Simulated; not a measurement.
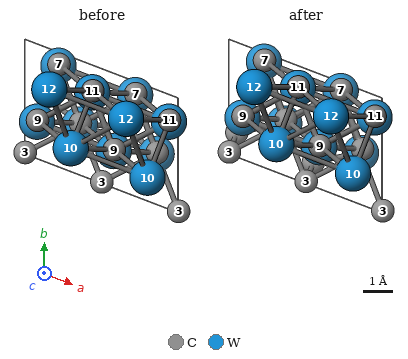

The structure of a slab of composition WC (cut from the P-6m2 phase) before (left) and after (right) a relaxation, at one scale.

The picture is a ball-and-stick view of the 2 × 1 repeat of the cell, outlined in the plane, without the vacuum, seen along the c axis.

Case: (1 0 1) slab, atoms relaxed. The slab is the (1 0 1) face of WC.

Theory: DFT PBEsol, scalar-relativistic, plane waves, PAW.

Input file:
```yaml
crystal:
  lattice:
    - [2.8984136663, 0.0, 0.0]
    - [-1.4492068332, 3.7810038899, 0.0]
    - [0.0, 0.0, 25.950160167]
  atoms:
    - { symbol: C, position: [0.2867270889, 0.5734541779, 0.2890155572] }
    - { symbol: W, position: [0.7203625336, 0.4407250671, 0.3492968266] }
    - { symbol: C, position: [0.0070896225, 0.014179245, 0.3613530804] }
    - { symbol: W, position: [0.4407250671, 0.8814501343, 0.4216343498] }
    - { symbol: C, position: [0.7274521561, 0.4549043121, 0.4336906037] }
    - { symbol: W, position: [0.1610876007, 0.3221752014, 0.4939718731] }
    - { symbol: C, position: [0.4478146896, 0.8956293793, 0.5060281269] }
    - { symbol: W, position: [0.8814501343, 0.7629002686, 0.5663093963] }
    - { symbol: C, position: [0.1681772232, 0.3363544464, 0.5783656502] }
    - { symbol: W, position: [0.6018126679, 0.2036253357, 0.6386469196] }
    - { symbol: C, position: [0.8885397568, 0.7770795136, 0.6507031734] }
    - { symbol: W, position: [0.3221752014, 0.6443504029, 0.7109844428] }
basis:
  ecutwfc: 420
kpoints:
  mp_grid: { grid: [13, 9, 1] }
hamiltonian:
  xc: pbesol
scf:
  occupations: { method: gaussian, width: 0.1 }
output:
  forces: true
  eigenvalues: true
  write_density: true
  write_potential: true
  elf: true
  volumetric_format: npy
relax:
  adjacent_minimum: "off"
  f_tol: 0.02
  max_steps: 60
efield:
  axis: 3
  dipole_correction: true
  ramp_width: 0.04
```

Command:
```bash
dft run input.yaml --threads 1 --pin off --max-ram 2560MiB --backend cpu --events-out ev --progress --plain --runs-dir out
```

What changed between the two?

The energy falls by 2.206 eV per cell of the calculation in 15 geometry steps. The largest force component goes from 3.6 to 0.0028 eV/Å. The largest move relative to the structure's centre is that of C1, 1.44 Å at 70° to the normal (+c side). Largest moves by element: C 1.44 Å, W 0.17 Å. The lattice vectors keep their values. Some distances before and after: C1–C3 2.828 → 1.492 Å, C1–W2 2.191 → 1.996 Å, W2–W4 2.828 → 2.723 Å, W10–W12 2.898 → 2.798 Å. New near contacts form: C1–C3 (2.83 → 1.49 Å). Among the angles between lasting bonds that change: W2–C1–W2 82.8° → 93.1°, W2–C3–W4 135.1° → 130.3°, W12–C11–W12 82.8° → 86.8°. The run may lie on a higher electronic state than the lowest, so the end point isn't shown to be the ground-state structure. The run took 40 min on 1 thread of Arm Neoverse V2, on a shared host, peak memory 1 GiB.
